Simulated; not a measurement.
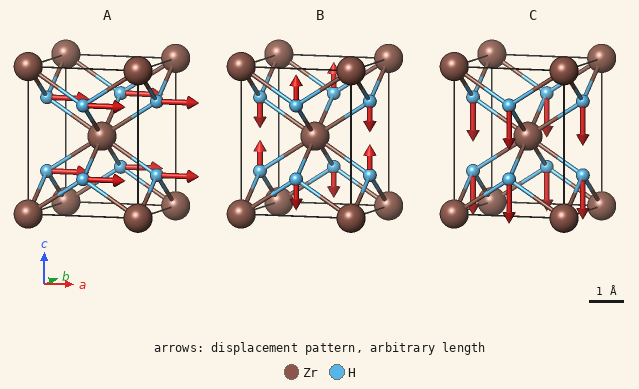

Modes of a crystal of ZrH$_{2}$, space group I4/mmm (No. 139), at the zone centre (one member of each degenerate set). The red arrows are the displacements of the atoms (eigenvector over the root of the mass), of arbitrary overall length and sign. The picture is a ball-and-stick view of the conventional cell (2 times the calculation's cell), seen slightly off an axis. Lengths and directions refer to the drawn axes.

Computed with DFT PBE, scalar-relativistic, plane waves, PAW.

The frequencies depend somewhat on the k-mesh and the smearing.

> Which are infrared-active and which Raman-active?

A is E_u, infrared-active by symmetry (1020 cm⁻¹). B is B₁g, Raman-active by symmetry (1265 cm⁻¹). C is A₂u, infrared-active by symmetry (1067 cm⁻¹). The crystal has a centre of inversion, so no mode is both. In a metal the free carriers screen the infrared response.

Run time: a run of the PBE phonon calculation behind this took 1.9 min (wall time) on one thread of Intel Xeon Platinum 8259CL (Skylake/Cascade Lake), with a peak memory of 1.1 GiB. The host was shared with other jobs. The program was a development build.
